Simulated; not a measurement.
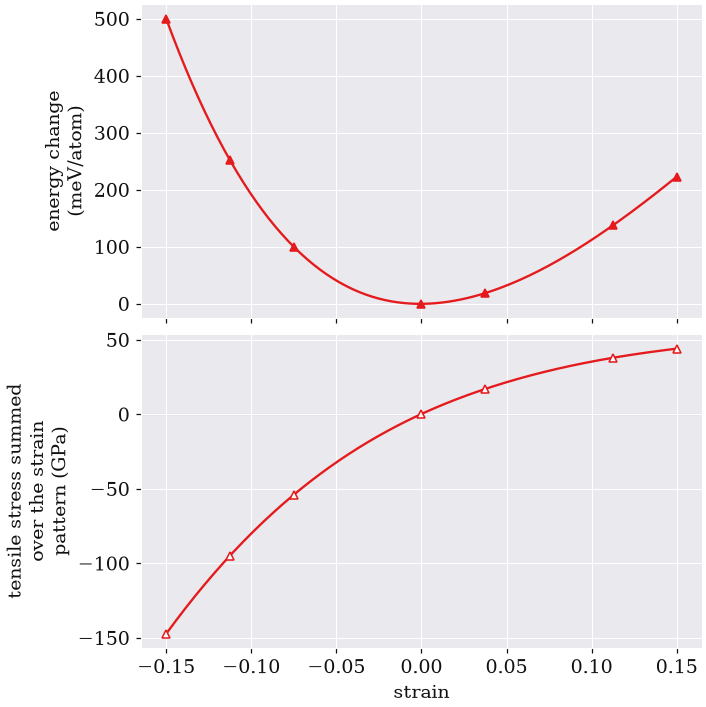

The picture above shows the energy change and tensile stress summed over the strain pattern against strain for B₂Ru, space group Pmmn (No. 59).

Cell as given: a = 2.852 Å, b = 4.623 Å, c = 4.023 Å, α = 90.00°, β = 90.00°, γ = 90.00°; 6 atoms.

Method: homogeneous strain of a crystal along one Voigt pattern with engineering shear, fractional coordinates fixed, by plane-wave density functional theory with PAW datasets, free energies less that of the undisturbed cell; scalar-relativistic. Level: PBEsol, no spin polarisation.

wave cutoff 420 eV; k mesh 16×10×12; occupations Gaussian; smearing width 0.15 eV; k shift (0, 0, 0) (mesh steps); start relaxed; strain pattern (1, 0, 0, 0, 0, 0) (xx yy zz yz xz xy with engineering shear).

Tabulate the plotted points.

```csv
strain,energy change (meV/atom),tensile stress summed over the strain pattern (GPa)
-0.1500,500,-147
-0.1125,252,-95
-0.0750,100,-54
0.0000,0,0
0.0375,19,17
0.1125,138,38
0.1500,223,44
```

Cost: 7 of the runs behind this (PBEsol single point; inputs of 6 atoms) needed 23 to 38 s of wall time each (median 29 s), on one thread of Intel Xeon Platinum 8259CL (Skylake/Cascade Lake). The hosts were shared with other jobs. The program was a development build.
